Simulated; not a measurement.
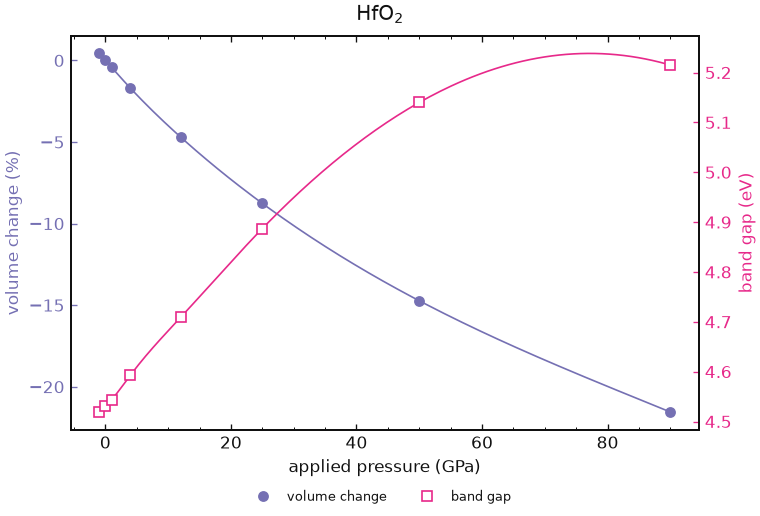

Volume change and band gap against applied pressure for HfO₂, space group P4_2/mnm (No. 136).

The volume change falls from 0.43 % at applied pressure −1 GPa to −21.55 % at 90 GPa. The band gap stays open and runs from 4.519 eV at applied pressure −1 GPa to 5.215 eV at 90 GPa.

Method: volume, enthalpy and cell of a crystal along a series of hydrostatic pressures at zero temperature, keeping its symmetry; changes are against the given cell; the k mesh follows the cell and the gap; plane waves with PAW datasets, Γ-centred k mesh. Level: r2SCAN, no spin polarisation.

| setting | value |
| --- | --- |
| wave cutoff | 500 eV |
| occupations | Gaussian |
| k mesh at zero pressure | 6×6×8 |
| smearing width at zero pressure | 0.02 eV |

Starting cell:
```
Hf O
1.0
     4.83820    0.00000    0.00000
     0.00000    4.83820    0.00000
     0.00000    0.00000    3.22030
Hf O
2 4
Cartesian
  0.0000 0.0000 0.0000
  2.4191 2.4191 1.6101
  0.9430 3.8952 1.6101
  1.4761 1.4761 0.0000
  3.3621 3.3621 0.0000
  3.8952 0.9430 1.6101
```

Limits of the calculation: far from the equilibrium volume.

Time and hardware: 8 timed runs behind this (inputs of 6 atoms) needed 70 s to 3.1 min of wall time each (median 2.7 min), on 1 to 2 threads of AMD EPYC (Zen 3) or Arm Neoverse V1. Of these: r2SCAN cell relaxation, 70 s on 2 threads. The hosts were shared with other jobs. The program was a development build.
